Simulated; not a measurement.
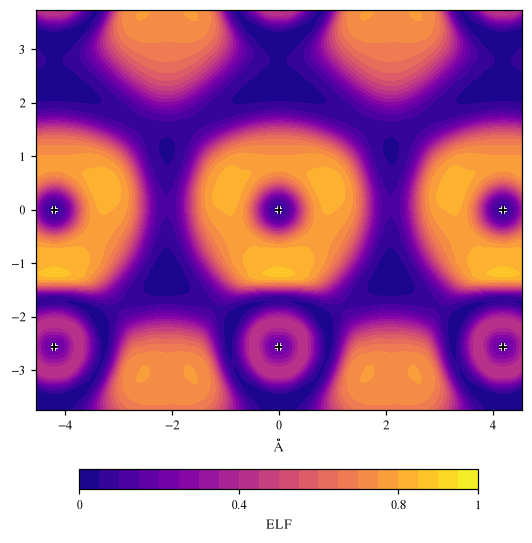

The ELF on a plane through atoms (crosses mark nuclei in the plane).

Method: Kohn-Sham DFT of a periodic cell, PBEsol, built-in PAW.

Candidates:
A. TiAs, a = 3.63 Å, b = 3.63 Å, c = 5.94 Å, α = 90.00°, β = 90.00°, γ = 120.00°. Space group P6₃/mmc; a cell that goes back to a database of computed crystals (as listed there, or changed since), not necessarily the ambient phase.
B. MgSe, a = 4.19 Å, b = 4.19 Å, c = 6.77 Å, α = 90.00°, β = 90.00°, γ = 120.00°. Space group P6₃mc; a cell that goes back to a database of computed crystals (as listed there, or changed since), not necessarily the ambient phase.
C. FeO, a = 3.20 Å, b = 3.20 Å, c = 4.17 Å, α = 90.00°, β = 90.00°, γ = 90.00°. Space group I4/mmm; a cell that goes back to a database of computed crystals (as listed there, or changed since), not necessarily the ambient phase; computed pressure about −16 GPa in this cell; spin-polarised.

Which candidate gave the map?

Candidate B: MgSe on the (100) plane of the conventional cell, which holds Se and Mg. Mg–Se (2.56 Å): the ELF peaks at about 0.85 in the valence shell of Se, 1.2 Å from its nucleus, and falls to about 0.05 next to Mg (a closed-shell, largely ionic contact).

Run times: 3 timed runs behind this (PBEsol single point; inputs of 2 to 4 atoms) took 3.2 to 13 s of wall time each, on 1 to 2 threads of Intel Xeon at 2.3 GHz or Intel Xeon at 2.7 GHz. Launch command of the longest: `dft run input.yaml --threads 1 --pin off --max-ram 3584MiB --backend cpu --events-out ev --progress --plain --runs-dir out`. The hosts were shared, and the program was a development build.
